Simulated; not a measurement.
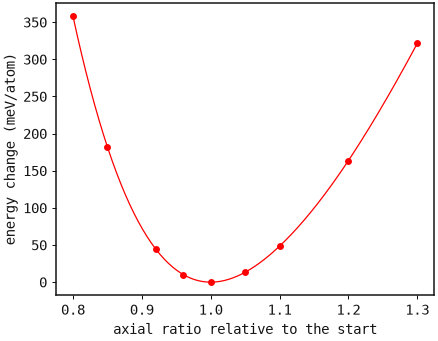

The figure shows the energy change against relative axial ratio.

Method: deformation of a crystal at fixed volume, lengths along the axis scaled against those across it, fractional coordinates fixed, by plane-wave density functional theory with PAW datasets, free energies less that of the undisturbed cell, pressure positive in compression; scalar-relativistic. Level: PBEsol, no spin polarisation.

Q: For which of these solids was it computed?
A. TiO₂, P4_2/mnm (No. 136), 10.3 Å³/atom, path tetragonal
B. Si, P6_3/mmc (No. 194), 20.1 Å³/atom, path axial
C. PtSe₂, P-3m1 (No. 164), 19.9 Å³/atom, path axial

A: A, TiO₂: energy change from 0 meV/atom to 358 meV/atom. The others give: PtSe₂, energy change from 0 meV/atom to 170 meV/atom; Si, energy change from 0 meV/atom to 553 meV/atom.

For PtSe₂, limits of the calculation: the atomic fractions, and in a volume scan the shape, are frozen while scaling, which makes layered, chain and framework solids too stiff.

For Si, limits of the calculation: gap closes along the scan on a mesh chosen for the insulator; narrow smearing for a metal; reference crystal is not relaxed; the atomic fractions, and in a volume scan the shape, are frozen while scaling, which makes layered, chain and framework solids too stiff.

For TiO₂, limits of the calculation: the atomic fractions, and in a volume scan the shape, are frozen while scaling, which makes layered, chain and framework solids too stiff.

Timing: 27 of the runs behind this (PBEsol single point; inputs of 3 to 6 atoms) needed 4.3 to 47 s of wall time each (median 7.3 s), on one thread of various AMD EPYC, Arm Neoverse and Intel Xeon processors. Launch command: `dft run input.yaml --threads 1 --pin off --max-ram 2560MiB --backend cpu --events-out ev --progress --plain --runs-dir out`. The hosts were shared, so the times are rough. The program was a development build.
